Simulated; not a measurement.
## ZnS: 8 runs along one coordinate

System: ZnS (4 atoms in the cell).
Method: DFT r2SCAN, scalar-relativistic, plane waves, PAW, no spin polarisation.

The 8 runs differ only in the geometry, by a shift of atoms along one path in a fixed cell. The shift s is measured from run 5: S3 moves along the Cartesian direction (0.00, 0.00, −1.00). The structure derives from an entry of the Crystallography Open Database.

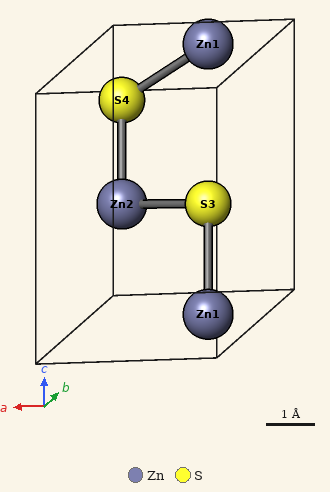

Figure 1. The structure of run 5 (ball-and-stick view of the cell of the calculation, seen at an oblique angle; atoms are numbered from 1 in the order of the input). An atom can appear more than once, as a periodic image.

## Input of run 5
```yaml
crystal:
  lattice:
    - [3.8109987816, 0.0, 0.0]
    - [-1.9054993908, 3.3004217586, 0.0]
    - [0.0, 0.0, 6.234]
  atoms:
    - { symbol: Zn, position: [0.3333333333, 0.6666666667, 0.0] }
    - { symbol: Zn, position: [0.6666666667, 0.3333333333, 0.5] }
    - { symbol: S, position: [0.3333333333, 0.6666666667, 0.4090615977] }
    - { symbol: S, position: [0.6666666667, 0.3333333333, 0.885] }
basis:
  ecutwfc: 500
kpoints:
  mp_grid: { grid: [6, 6, 4] }
hamiltonian:
  xc: r2scan
scf:
  occupations: { method: gaussian, width: 0.05 }
output:
  forces: true
  stress: true
  eigenvalues: true
```

Command:
```bash
dft run input.yaml --threads 2 --pin off --max-ram 5120MiB --backend cpu --events-out ev --progress --plain --runs-dir out
```

Run 4 differs from it as follows:
```diff
-    - { symbol: S, position: [0.3333333333, 0.6666666667, 0.4090615977] }
+    - { symbol: S, position: [0.3333333333, 0.6666666667, 0.4210923965] }
```

## Results, with one run withheld

| run | shift s of S3 (Å) | free energy per atom, from the lowest run given (meV) | pressure (GPa) | gap on the mesh (eV) | force along the path (eV/Å) |
| --- | --- | --- | --- | --- | --- |
| 1 | −0.3000 | 154.94 | 3.17 | 2.76 | 2.141 |
| 2 | −0.2250 | 115.85 | 2.52 | 2.80 | 2.021 |
| 3 | −0.1500 | 79.52 | 1.89 | 2.81 | 1.844 |
| 4 | −0.0750 | ? | ? | ? | ? |
| 5 | 0.0000 | 20.07 | 0.79 | 2.80 | 1.272 |
| 6 | 0.0750 | 0.00 | 0.39 | 2.80 | 0.851 |
| 7 | 0.3000 | 3.00 | 0.24 | 2.74 | −1.184 |
| 8 | 0.4500 | 88.28 | 1.64 | 2.59 | −3.547 |

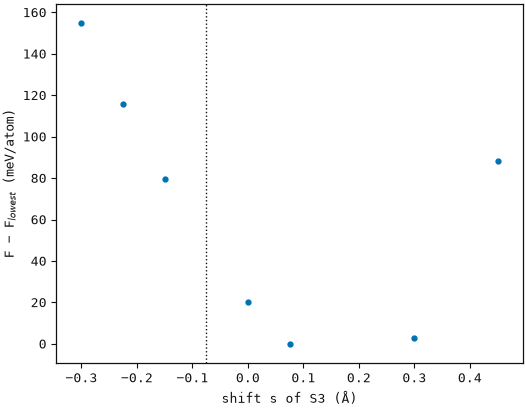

Figure 2. Free energy per atom of the runs given; the dotted line marks run 4.

What should run 4 give?

A cubic polynomial in the coordinate, fitted to the 7 runs given, misses them by at most 1.57 meV per atom. With x = s − 0.0214, it reads F = 12.511 − 299.98 x + 724.04 x² + 898.55 x³ (meV per atom). At run 4 it gives 47.35 meV per atom, and the run itself gives 47.12. The slope of the fit gives a force −dF/ds of 1.658 eV/Å along the path (summed over the atoms that move), and the printed forces give 1.599 eV/Å. The fit has its minimum at s = 0.1811 Å. The gap on the mesh lies between 2.59 eV (run 8) and 2.81 eV (run 3); run 4 has 2.80 eV. These are gaps of this functional on this mesh, which can miss the band edges; they aren't the measured gap.

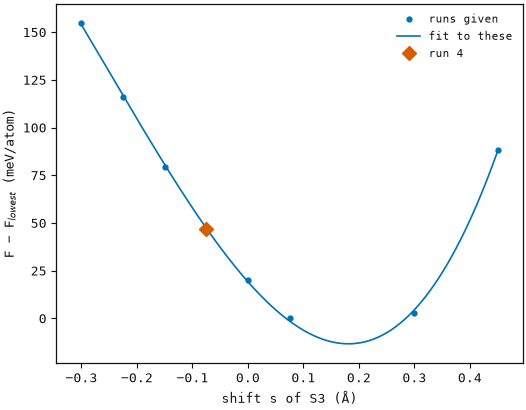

Figure 3. The fit and the withheld run.

## Output, shortened to warnings, some set-up lines, iterations and results (run 4)
```
Basis set: ecut = 500 eV, 1973 PW (Γ), exchange–correlation on 120×120×192 points (64 copies of the dense FFT grid, shifted against one another)
Symmetry: 6 space group operations
k-points: 24 of 144 (time reversal used)
Initial density: superposition of atomic densities (neutral atoms: chi_scale 0, normalization atom), corrected by the library's trained network
[...]
SCF iter   1: F=—  HF=-8466.635309 eV  |F-HF|=—  |Δ(HF+E_count)|=         —  Δρ=1.54e-2  dr2=9.14e-2  dr2_τ=1.44e-2  ethr=1.77e-3  ⟨swp⟩=6.1  Hψ=2591  notcnv=0
SCF iter   2: F=—  HF=-8466.637146 eV  |F-HF|=—  |Δ(HF+E_count)|=   1.84e-3  Δρ=2.46e-3  dr2=3.01e-3  dr2_τ=5.09e-4  ethr=2.54e-4  ⟨swp⟩=2.3  Hψ=1210  notcnv=0
SCF iter   3: F=—  HF=-8466.633970 eV  |F-HF|=—  |Δ(HF+E_count)|=   3.18e-3  Δρ=3.27e-3  dr2=3.99e-3  dr2_τ=2.79e-5  ethr=8.36e-6  ⟨swp⟩=2.0  Hψ=1006  notcnv=0
SCF iter   4: F=—  HF=-8466.633661 eV  |F-HF|=—  |Δ(HF+E_count)|=   3.09e-4  Δρ=7.17e-4  dr2=2.23e-4  dr2_τ=6.81e-6  ethr=8.36e-6  ⟨swp⟩=2.0  Hψ=904  notcnv=0
SCF iter   5: F=—  HF=-8466.633695 eV  |F-HF|=—  |Δ(HF+E_count)|=   3.38e-5  Δρ=2.11e-4  dr2=2.86e-5  dr2_τ=5.73e-7  ethr=6.20e-7  ⟨swp⟩=2.2  Hψ=852  notcnv=0
SCF iter   6: F=—  HF=-8466.633697 eV  |F-HF|=—  |Δ(HF+E_count)|=   1.50e-6  Δρ=1.02e-4  dr2=6.82e-6  dr2_τ=1.63e-7  ethr=7.94e-8  ⟨swp⟩=2.0  Hψ=912  notcnv=0
SCF iter   7: F=—  HF=-8466.633696 eV  |F-HF|=—  |Δ(HF+E_count)|=   9.14e-7  Δρ=2.60e-5  dr2=6.43e-7  dr2_τ=4.74e-9  ethr=1.89e-8  ⟨swp⟩=2.2  Hψ=885  notcnv=0
SCF iter   8: F=-8466.633696 eV  HF=-8466.633696 eV  |F-HF|=1.37e-9  |Δ(HF+E_count)|=   3.05e-7  Δρ=6.53e-6  dr2=5.49e-8  dr2_τ=7.37e-10  ethr=2.78e-10  ⟨swp⟩=6.0  Hψ=2767  …
SCF 1 converged in 8 iterations: F = -8466.633696 eV  dr2 = 5.49e-8
SCF converged after 8 iterations
Free energy (F): -8466.633696 eV
Harris-Foulkes:  -8466.633696 eV  (|F-HF|=1.37e-9)
Internal energy: -8466.633696 eV  (E = F + TS)
E sigma→0 (E₀):  -8466.633696 eV
Fermi energy:    6.998368 eV
--- Per-component energies (eV) ---
  E_band       = -3.830109
  E_kinetic    = 475.780381
  E_local      = -4103.120239  (includes V_loc(G=0)·N_el)
  E_nonlocal   = 1293.196207
  E_hartree    = 1722.063027
  E_xc         = -431.831129
  E_vxc        = -296.791105  (∫ρ·V_xc dr)
  E_paw        = -4919.663008  (= ΣΔE_a)
  E_vpaw       = -831.699571  (= ΣTr[D̂ρ^β])
  E_aug_tail   = -0.000120  (compensation charges beyond the density's cutoff)
  E_vtau       = 14.676426  (kinetic-family band-sum trace: ∫τ·v_τ [+ j·A + Jᵃ·Aᵃ] dr)
  E_ewald      = -2502.474044
  E_core_change = -0.584771  (= ΣΔE_core)
  E_smearing   = -0.000000  (= −TS)
  E_closure    = -0.000000  (closes the sum)
  Σ components = -8466.633696   (vs F -8466.633696, Δ=0.00e0)
--- Forces (eV/Å), atoms counted from 1 ---
  atom   1  Zn     0.00000000    -0.00000000     0.54761481
  atom   2  Zn    -0.00000000     0.00000000     0.53769275
  atom   3  S      0.00000000    -0.00000000    -1.59886136
  atom   4  S      0.00000000     0.00000000     0.51350143
  max |Σ_I F_I| component: 5.24e-5 eV/Å
--- Stress (GPa, compression-positive) ---
        2.641268       0.000000       0.000000
        0.000000       2.641268      -0.000000
        0.000000      -0.000000      -1.363932
  P = ⅓ Tr σ = 1.3062 GPa (13.062 kbar)
```

Run times: 8 timed runs behind this (r2SCAN single point; inputs of 4 atoms) needed 2.1 to 2.2 s of wall time each (median 2.2 s), on 2 threads of AMD EPYC 9R45 (Zen 5). The hosts were shared, and the program was a development build.
